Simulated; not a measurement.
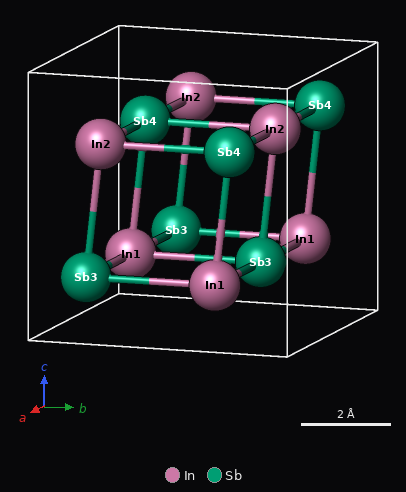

Figure 1. The input geometry (ball-and-stick view of the cell 2 times as large as that of the calculation, set on its symmetry axes, seen slightly off an axis; atoms are numbered from 1 in the order of the input). Near neighbours in the crystal (not all of them lie inside the picture): In has 6 Sb at 3.06 to 3.09 Å; Sb has 6 In at 3.06 to 3.09 Å.

Single-point calculation, with input and output: InSb

The run: single-point calculation of InSb (Cmcm, 4 atoms in the cell). Method and program: DFT PBE, scalar-relativistic, plane waves, PAW, no spin polarisation.

The structure derives from a Materials Project entry. Figures and captions count atoms from 1; the log counts them from 0 in places.

Input file
```yaml
crystal:
  lattice:
    - [3.063314, -3.081373, 0.0]
    - [3.063314, 3.081373, 0.0]
    - [0.0, 0.0, 6.126894]
  atoms:
    - { symbol: In, position: [0.279411, 0.720589, 0.25] }
    - { symbol: In, position: [0.720589, 0.279411, 0.75] }
    - { symbol: Sb, position: [0.777205, 0.222795, 0.25] }
    - { symbol: Sb, position: [0.222795, 0.777205, 0.75] }
basis:
  ecutwfc: 420
kpoints:
  mp_grid: { grid: [4, 4, 4] }
hamiltonian:
  xc: pbe
scf:
  occupations: { method: gaussian, width: 0.1 }
output:
  forces: true
  stress: true
  eigenvalues: true
```

Run as:
```bash
dft run input.yaml --threads 2 --pin off --max-ram 5120MiB --backend cpu --events-out ev --progress --plain --runs-dir out
```

What the program printed
```
Engine: dft, aarch64-unknown-linux-gnu
Pseudopotentials: kind: paw
Pseudopotential: In, paw, valence charge 13, recommended cutoff 420 eV (normal), In.paw
Pseudopotential: Sb, paw, valence charge 15, recommended cutoff 420 eV (normal), Sb.paw
Functional definition: PBE
  parameter kappa = 0.804
  parameter beta = 0.06672455060314922
  exchange = pbe_x(kappa = kappa, mu = beta*pi^2/3)
  correlation = pbe_c(beta = beta)
Crystal: 4 atoms, lattice volume = 115.666 Å³
Basis set: ecut = 420 eV, 2269 PW (Γ), exchange–correlation on 60×60×90 points (8 copies of the dense FFT grid, shifted against one another)
Bands: 34, of which v1, the nominal top of the filled ones, is band 28 counted from 1 (27 counted from 0)
Symmetry: 8 space group operations
Space group: Cmcm (ITA 63), of the structure as read, at distance tolerance 4.9e-5 Å
k-points: 21 of 64
Non-local potential: In, projectors of the file, l = 0: 2, l = 1: 2, l = 2: 2, l = 3: 2
Non-local potential: Sb, projectors of the file, l = 0: 2, l = 1: 2, l = 2: 2, l = 3: 2
PAW form: soft (Blöchl's): semilocal exchange-correlation on the pseudo side does not see the compensation charge
PAW one-centre angular grid: In, 590 points (default); XC on 64 Gauss nodes
PAW one-centre angular grid: Sb, 590 points (default); XC on 64 Gauss nodes
Initial density: superposition of atomic densities (neutral atoms: chi_scale 0, normalization atom), corrected by the library's trained network
Initial wavefunctions: pseudopotential atomic-orbital guess
Functional: x = pbe(κ = 0.804, μ = 0.2195149727645171), c = pbe(β = 0.06672455060314922)
SCF iter   1: F=—  HF=-24164.363761 eV  |F-HF|=—  |Δ(HF+E_count)|=         —  Δρ=2.72e-3  dr2=1.63e-2  ethr=1.77e-3  ⟨swp⟩=6.6  Hψ=2986  notcnv=0
preconditioner: auto → Kerker (q_TF=auto, 2.418 Å⁻¹)  [metal: Δε(μ)=0.052 eV  Ē_g=13.144 eV  σ=0.100 eV  W_gap=0.28  n_scr=28 (ndim 8)  ℏωp=20.7 eV  f_vac=0.000  D(μ)=4.24/eV (n_scr^D=36)]
SCF iter   2: F=—  HF=-24164.357563 eV  |F-HF|=—  |Δ(HF+E_count)|=   6.20e-3  Δρ=2.02e-3  dr2=7.72e-3  ethr=2.92e-5  ⟨swp⟩=3.0  Hψ=1575  notcnv=0
SCF iter   3: F=—  HF=-24164.356148 eV  |F-HF|=—  |Δ(HF+E_count)|=   1.41e-3  Δρ=8.58e-4  dr2=6.23e-4  ethr=1.38e-5  ⟨swp⟩=3.0  Hψ=1290  notcnv=0
SCF iter   4: F=—  HF=-24164.355917 eV  |F-HF|=—  |Δ(HF+E_count)|=   2.31e-4  Δρ=4.29e-4  dr2=1.34e-4  ethr=1.11e-6  ⟨swp⟩=3.1  Hψ=1403  notcnv=0
SCF iter   5: F=—  HF=-24164.355908 eV  |F-HF|=—  |Δ(HF+E_count)|=   9.37e-6  Δρ=1.39e-4  dr2=1.95e-5  ethr=2.40e-7  ⟨swp⟩=2.0  Hψ=1279  notcnv=0
SCF iter   6: F=—  HF=-24164.355915 eV  |F-HF|=—  |Δ(HF+E_count)|=   7.50e-6  Δρ=4.73e-5  dr2=2.51e-6  ethr=3.49e-8  ⟨swp⟩=3.0  Hψ=1308  notcnv=0
SCF iter   7: F=-24164.355915 eV  HF=-24164.355915 eV  |F-HF|=1.08e-8  |Δ(HF+E_count)|=   3.07e-7  Δρ=6.13e-6  dr2=7.15e-8  ethr=1.79e-10  ⟨swp⟩=7.4  Hψ=3546  notcnv=0
SCF 1 converged in 7 iterations: F = -24164.355915 eV  dr2 = 7.15e-8
  greatest PAW one-centre occupation: 0.996 electrons in one spin orbital (limit 2), on the Sb atom at site 3 (counted from 0), in its partial waves of l = 2
SCF converged after 7 iterations
Free energy (F): -24164.355915 eV
Harris-Foulkes:  -24164.355915 eV  (|F-HF|=1.08e-8)
Internal energy: -24164.333159 eV  (E = F + TS)
E sigma→0 (E₀):  -24164.344537 eV
Entropy (-TS):   -0.022756 eV (-5.689 meV/atom)
Fermi energy:    9.330769 eV
--- Per-component energies (eV) ---
  E_band       = -407.604285
  E_kinetic    = 897.218608
  E_local      = -5451.318564  (includes V_loc(G=0)·N_el)
  E_nonlocal   = 1457.312789
  E_hartree    = 2335.670104
  E_xc         = -707.598364
  E_vxc        = -391.047693  (∫ρ·V_xc dr)
  E_paw        = -17457.637229  (= ΣΔE_a)
  E_vpaw       = -1591.125565  (= ΣTr[D̂ρ^β])
  E_aug_tail   = 0.000049  (compensation charges beyond the density's cutoff)
  E_ewald      = -5237.980551
  E_smearing   = -0.022756  (= −TS)
  E_closure    = -0.000000  (closes the sum)
  Σ components = -24164.355915   (vs F -24164.355915, Δ=0.00e0)
--- Forces (eV/Å), atoms counted from 1 ---
  atom   1  In     0.00000000     0.09507641     0.00000000
  atom   2  In     0.00000000    -0.09507641     0.00000000
  atom   3  Sb     0.00000000    -0.23782068     0.00000000
  atom   4  Sb     0.00000000     0.23782068     0.00000000
  max |Σ_I F_I| component: 0.00e0 eV/Å
--- Stress (GPa, compression-positive) ---
        0.459103       0.000000       0.000000
        0.000000       1.275798       0.000000
        0.000000       0.000000       0.894212
  P = ⅓ Tr σ = 0.8764 GPa (8.764 kbar)
--- Band table (eV; the first three rows and the last of 21) ---
  k-point 0: bands = ["-19.3776", "-19.3754", "-19.3726", "-19.3708", "-19.3693", "-19.3676", "-19.3631", "-19.3619", "-19.3570", "-19.3566", "-5.1333", "-5.0118", "-5.0045", "-5.0029", "-4.9948", "-4.9866", "-4.9862", "-4.9778", "-4.9388", "-4.9381", "-1.6031", "0.8508", "4.9601", "6.0402", "7.1624", "7.2344", "8.8676", "9.1577", "9.3046", "9.3793", "12.6574", "15.2174", "15.4057", "15.4283"]
  k-point 1: bands = ["-19.3773", "-19.3757", "-19.3721", "-19.3708", "-19.3691", "-19.3679", "-19.3621", "-19.3612", "-19.3576", "-19.3575", "-5.1109", "-5.0192", "-5.0087", "-5.0026", "-4.9987", "-4.9894", "-4.9781", "-4.9721", "-4.9446", "-4.9444", "-1.3799", "0.2450", "5.2891", "7.0742", "7.1984", "7.4568", "7.4953", "8.7916", "8.8763", "11.2998", "12.8176", "13.1563", "14.4221", "15.1997"]
  k-point 2: bands = ["-19.3765", "-19.3765", "-19.3712", "-19.3712", "-19.3686", "-19.3686", "-19.3597", "-19.3597", "-19.3593", "-19.3593", "-5.0612", "-5.0612", "-5.0042", "-5.0042", "-4.9967", "-4.9967", "-4.9607", "-4.9607", "-4.9584", "-4.9584", "-0.7195", "-0.7195", "6.0334", "6.0334", "8.0574", "8.0574", "8.0617", "8.0617", "9.5408", "9.5408", "13.3970", "13.3970", "14.5467", "14.5467"]
  k-point 20: bands = ["-19.3785", "-19.3785", "-19.3690", "-19.3690", "-19.3623", "-19.3623", "-19.3606", "-19.3606", "-19.3602", "-19.3602", "-5.1087", "-5.1087", "-5.0136", "-5.0136", "-4.9713", "-4.9713", "-4.9698", "-4.9698", "-4.9434", "-4.9434", "0.9496", "0.9496", "4.4636", "4.4636", "5.7971", "5.7971", "5.8492", "5.8492", "11.2258", "11.2258", "12.7252", "12.7252", "15.6043", "15.6043"]
```

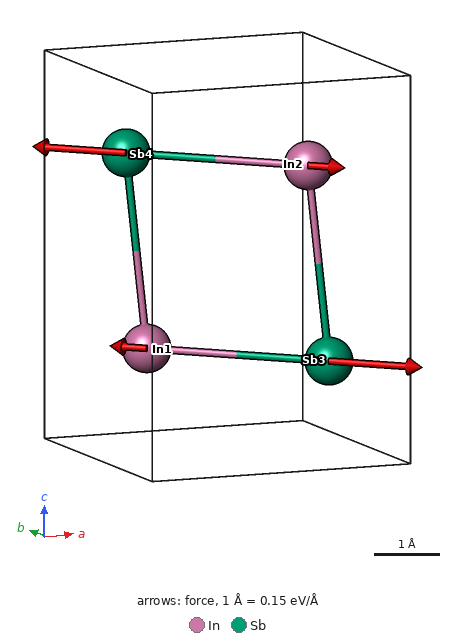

Figure 2. Forces on the atoms as red arrows (ball-and-stick view of the cell of the calculation, seen slightly off an axis; atoms are numbered from 1 in the order of the input). The largest act on Sb3, Sb4 (0.24 eV/Å); In1, In2 (0.10 eV/Å). The geometry is not a stationary point of this energy.

Results in brief

- outcome: converged
- space group (tolerance 0.01 Å): Cmcm (63)
- electrons treated: 56
- free energy: −24164.3559 eV
- Fermi energy: 9.331 eV
- gap on the k-point mesh: none (metallic)
- pressure: 0.88 GPa
- largest force (length of the vector): 0.238 eV/Å
- hardware: 2 threads of Arm Neoverse V1, 24 GiB of memory available, shared host
- wall time: 2.8 s (CPU time 5.5 s)
- peak memory: 0.4 GiB
